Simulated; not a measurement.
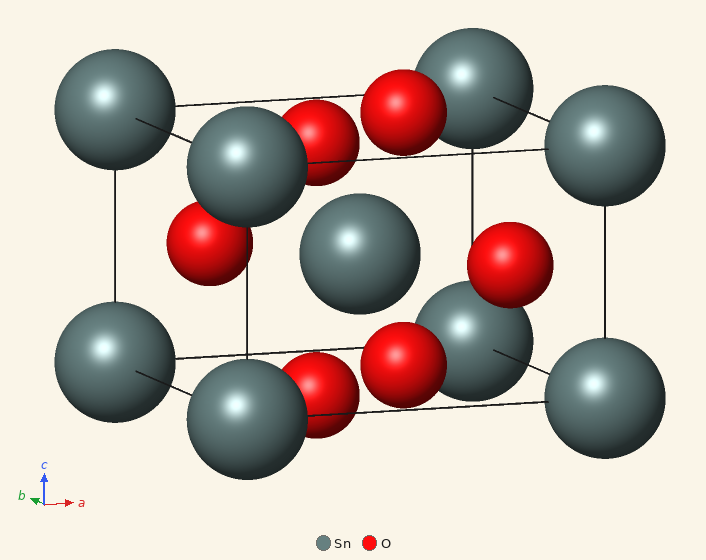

Shown here is a spheres-only view of the crystal, taken slightly off an axis. The parallelepiped is the simulation cell.

```xyz
6
Lattice="4.8274 0.0000 0.0000 0.0000 4.8274 0.0000 0.0000 0.0000 3.2381" Properties=species:S:1:pos:R:3 pbc="T T T"
Sn    0.0000    0.0000    0.0000
Sn    2.4137    2.4137    1.6190
O     1.4798    1.4798    0.0000
O     0.9339    3.8935    1.6190
O     3.3476    3.3476    0.0000
O     3.8935    0.9339    1.6190
```

Theory: DFT LDA, scalar-relativistic, plane waves, PAW. Numerical settings: plane waves up to 420 eV, a 6×6×8 k-point grid, Gaussian smearing of 0.02 eV, no spin polarisation. The pressure of the cell is -11 GPa.

Question: What charge does Bader's analysis assign to each element?

Answer: Sn +2.40 e; O -1.20 e. The transfer is large, as in an ionic solid.

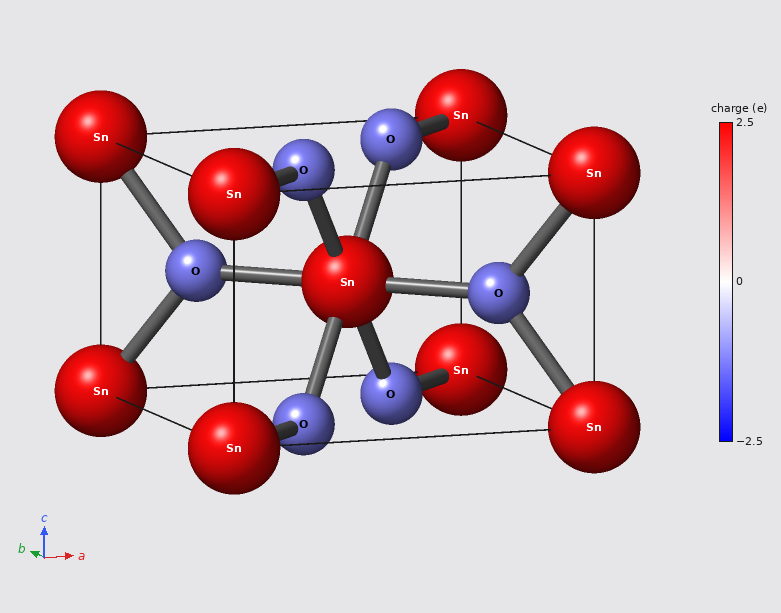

The atoms coloured by those charges.

Starting structure: a structure as deposited in the Crystallography Open Database. Earlier steps of the study may have refined or changed the cell and positions. It went into a calculation with the program.

At this level of theory the cell isn't at rest (stretched, at -11 GPa), so its distances can differ from those at equilibrium, the more so the softer the solid.

The LDA single point behind this (6 atoms in its input) needed 60 s (wall time) on one thread of Intel Xeon Platinum 8488C (Sapphire Rapids). Command: `dft run input.yaml --threads 1 --pin off --max-ram 2560MiB --backend cpu --events-out ev --progress --plain --runs-dir out`. The host was shared with other jobs. The program was a development build.
